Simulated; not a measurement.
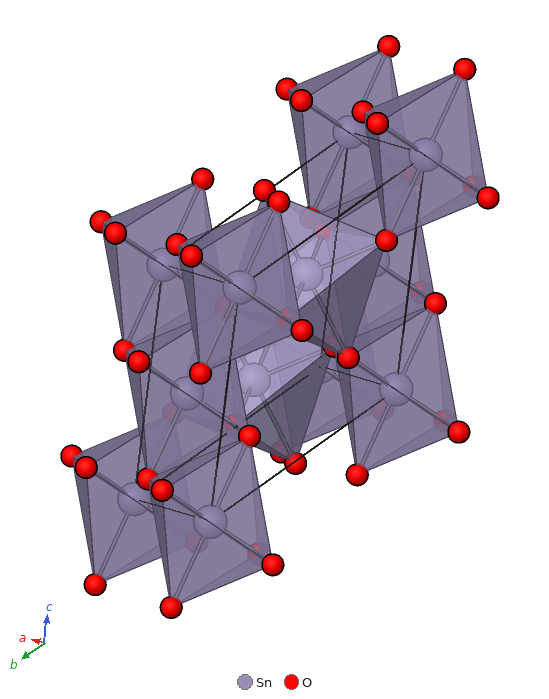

Polyhedral representation of a periodic structure, projected from a general direction. Atoms at the boundary of the unit cell (the box) are drawn once for each face, edge or corner they touch. Some atoms of the next cells are drawn as well.

SnO$_{2}$, a = 5.69 Å, b = 5.69 Å, c = 5.76 Å, α = 108.26°, β = 112.38°, γ = 107.35°.

Setup: DFT LDA, scalar-relativistic, plane waves, PAW; an energy cutoff of 420 eV, k-points about 0.23 Å⁻¹ apart, Gaussian smearing of 0.02 eV, no spin polarisation.

What is the band gap, if any?

Answer. A semiconductor at this level, with a gap of 1.04 eV.

Would the cell expand or shrink if it could?

Answer. The computed pressure is -2.3 GPa (stretched: it would shrink). The stress isn't hydrostatic: its largest component is 3.8 GPa in size.

Origin of the cell: a structure listed in the Materials Project. Later steps of the study changed the cell or its atoms. It went into a calculation with the program.

Cost: the run behind this (12 atoms in its input, 2 SCF iterations) needed 38 s of wall time on 2 threads of Arm Neoverse V1, with a peak memory of 0.69 GiB. The host was shared, so the time is rough. The program was a development build.
